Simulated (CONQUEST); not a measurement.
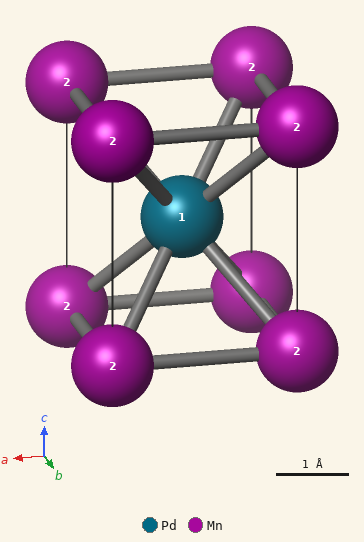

The structure as given in the input (ball-and-stick view of the cell of the calculation, seen at an oblique angle; atoms are numbered from 1 in the order of the input). Near neighbours in the crystal (not all of them lie inside the picture): Pd has 8 Mn at 2.52 Å and 4 Pd at 2.67 Å; Mn has 4 Mn at 2.67 Å and 8 Pd at 2.52 Å.

# MnPd: band-structure run

The run: band-structure run of MnPd (P4/mmm, 2 atoms in the cell). Method and program: Kohn-Sham DFT of a periodic cell, PBEsol, PseudoDojo NC PBEsol, spin-polarised (CONQUEST 1.3).

The structure derives from an entry of the Crystallography Open Database. It belongs to a series of runs on one base structure; here: volume scaled by 0.8.

### Input file
```
IO.Title MnPd
IO.Coordinates coords.dat
IO.FractionalAtomicCoords T
IO.Iprint 2
IO.Iprint_init 1
General.NumberOfSpecies 2
General.PseudopotentialType hamann
General.DistanceUnits A
AtomMove.TypeOfRun static
AtomMove.FullStress T
Grid.GridCutoff 120
DM.SolutionMethod diagon
Diag.MPMesh F
Diag.kT 0.00099223
minE.SCTolerance 1e-6
SC.MaxIters 100
Spin.SpinPolarised T
Spin.FixSpin F
SC.LinearMixingFactor 0.3
SC.MaxPulay 8
minE.SelfConsistent F
General.LoadRho T
Diag.KspaceLines T
Diag.NumKptLines 9
Diag.NumKpts 6
IO.writeDOS T
%block ChemicalSpeciesLabel
1 106.420 Pd
2 54.940 Mn
%endblock
%block Pd
Atom.SpinNeUp 9.0000
Atom.SpinNeDn 9.0000
%endblock
%block Mn
Atom.SpinNeUp 9.8050
Atom.SpinNeDn 5.1950
%endblock
%block Diag.KpointLines
0.000000 0.000000 0.000000
0.000000 0.500000 0.000000
0.000000 0.500000 0.000000
0.500000 0.500000 0.000000
0.500000 0.500000 0.000000
0.000000 0.000000 0.000000
0.000000 0.000000 0.000000
0.000000 0.000000 0.500000
0.000000 0.000000 0.500000
0.000000 0.500000 0.500000
0.000000 0.500000 0.500000
0.500000 0.500000 0.500000
0.500000 0.500000 0.500000
0.000000 0.000000 0.500000
0.000000 0.500000 0.000000
0.000000 0.500000 0.500000
0.500000 0.500000 0.000000
0.500000 0.500000 0.500000
%endblock
```

Run as:
```bash
Conquest (self-consistent run, then this one in the same folder)
```

### Log
```
Simulation cell dimensions:     2.6708 A  x     2.6708 A  x     3.3280 A

      Atomic coordinates (A )
         Atom         X         Y         Z  Species
            1    2.5235    2.5235    3.1445        1
            2    0.0000    0.0000    0.0000        2
    Using
        This calculation includes non-local pseudopotentials,
         with a maximum core radius of      7.49289703

    Job title: MnPd
    Job to be run: static calculation

    Ground state search:
      Support functions represented with PAO basis
      1:1 PAO to SF mapping
      Spin-polarised electrons; population difference free
      Solving for the K matrix using diagonalisation
      Using Fermi-Dirac smearing

    Integration grid size:     32 x   32 x   32

    Integration grid spacing:  0.083 A  x 0.083 A  x 0.104 A

    Number of species:  2
    --------------------------------------------------------
    |   #  mass (au)  Charge (e)  SF Rad (A )  NSF  Label  |
    --------------------------------------------------------
    |   1    106.420      18.000        4.160   13  Pd     |
    |   2     54.940      15.000        3.952   13  Mn     |
    --------------------------------------------------------

    LibXC version:  6. 2. 2
    Using the GGA functional Perdew, Burke & Ernzerhof SOL
    Using the GGA functional Perdew, Burke & Ernzerhof SOL

           radial cut-off to be used is taken to be max PAO cut-off radius for this species:    7.492897

           greatest ang. mom. for making density from PAOs:  2

           radial cut-off to be used is taken to be max PAO cut-off radius for this species:    7.153843

           greatest ang. mom. for making density from PAOs:  2
    Minimum blocs/proc is      512. Maximum blocs/proc is      512
    set_atom_dens: In set_atomic_density, electrons (spin=1):      18.805000000000
    set_atom_dens: In set_atomic_density, electrons (spin=2):      14.195000000000
 matrix_size & matrix_size_padH =           26          26

    Screened ion int: energy:    -195.678248409190 Ha

          Harris-Foulkes Energy            :      -244.097141054574479 Ha
          GroundState Energy (E-(1/2)TS)   :      -244.097247038901514 Ha
          Free Energy (E-TS)               :      -244.097353023228578 Ha
          DFT Total Energy                 :      -243.978490821254127 Ha
          Total number of electrons        :        33.000016637084947
          Number of electrons spin up      :        18.488523869675642
          Number of electrons spin down    :        14.511492767409303
          Spin polarisation (NeUP - NeDN)  :         3.977031102266340
      | Number of electrons (u/d)=        18.488524       14.511493
      |* band energy as 2Tr[K.H] =       -43.348543236330670 Ha
      |  screened ion-ion energy =      -195.678248409189706 Ha
      |  Ha correction           =         0.435066216941736 Ha
      |  XC correction           =        -5.505415625995838 Ha
      | GS Energy as E-(1/2)TS   =      -244.097247038901514 Ha
      | Free Energy as E-TS      =      -244.097353023228578 Ha
      |* Harris-Foulkes energy   =      -244.097141054574479 Ha
      |* DFT total energy        =      -243.978490821254127 Ha
      |  estimated accuracy      =        -0.118650233320352 Ha
    get_E_and_F: Change in energy during last step of electronic optimisation:  0.00000E+00

    BIBLIOGRAPHY: Please consider citing the following references in the conquest.bib file

    CONQUEST:         Bowler2002pt, Miyazaki2004, Nakata2020
    Basis:            Bowler2019
    DM:               Bowler:2006xr
    Pseudopotentials: Hamann2013, Bowler2019
    XC references from LibXC:
```

### File coords.dat
```
    2.6707702150     0.0000000000     0.0000000000
    0.0000000000     2.6707702150     0.0000000000
    0.0000000000     0.0000000000     3.3280191940
2
  0.5000000000   0.5000000000   0.5000000000 1 T T T
  0.0000000000   0.0000000000   0.0000000000 2 T T T
```

### Results in brief

| quantity | value |
| --- | --- |
| outcome | converged |
| space group (tolerance 0.01 Å) | P4/mmm (123) |
| electrons treated | 33 |
| Fermi energy of the self-consistent step | −6.095 eV |
| gap on the band path | 0.00 eV |
| net moment of the cell | 3.98 μB |
| hardware | 1 thread of AMD EPYC (Zen 5), 16 GiB of memory available, shared host |
| wall time | 4.2 s |
| peak memory | 0.34 GiB |

### Notes

Points of doubt noted for this run: output prints bohr positions as angstrom; small atomic basis.
